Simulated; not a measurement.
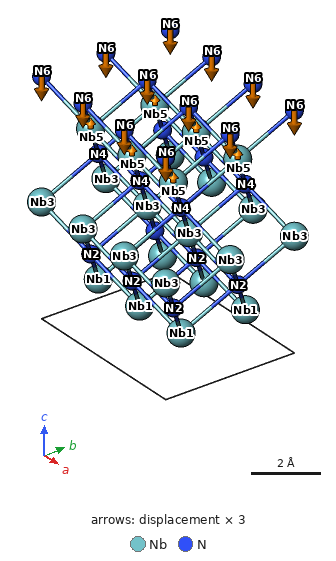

This is a constrained relaxation of a slab of composition NbN (cut from the Fm-3m phase). The starting structure is drawn; orange arrows show the displacements, 3 times their true length.

Style: ball-and-stick. Shown: the 3 × 2 repeat of the cell, outlined in the plane, without the vacuum, slightly off an axis.

Case: clean slab, lower half held. The slab is the (1 1 1) face of NbN. 3 atoms are held fixed.

These are results of DFT PBEsol, scalar-relativistic, plane waves, PAW, not measurements. (plane-wave cutoff 420 eV; k-point mesh 9 × 9 × 1; occupations gaussian; smearing width 0.1 eV; no spin polarisation; dipole correction; atoms relaxed in a fixed cell; force threshold 0.03 eV/Å; at most 70 steps)

Atoms of which element are displaced furthest, and by how much?

Answer. Nitrogen: up to 0.25 Å, against 0.11 Å for niobium.

What happened in the run?

Answer. The largest move is that of N6, 0.25 Å along the normal (−c). Largest moves by element: N 0.25 Å, Nb 0.11 Å. The cell stays as it was. Some distances before and after: Nb5–N6 2.190 → 2.001 Å, Nb3–Nb5 3.097 → 3.190 Å, N4–Nb5 2.190 → 2.268 Å, Nb3–N4 2.190 → 2.180 Å. Among the angles between lasting bonds that change: Nb5–N6–Nb5 90.0° → 101.4°, N6–Nb5–N6 90.0° → 101.4°, N4–Nb5–N6 180.0° → 168.7°. Over 4 geometry steps the energy falls by 0.910 eV per cell of the calculation. Largest force component left free by the constraints: 5 eV/Å at the start, 0.013 eV/Å at the end. Cost: 3 s on 4 threads of AMD EPYC 9R45 96-Core Processor (Zen 5), with other jobs on the host, peak memory 0.58 GiB.
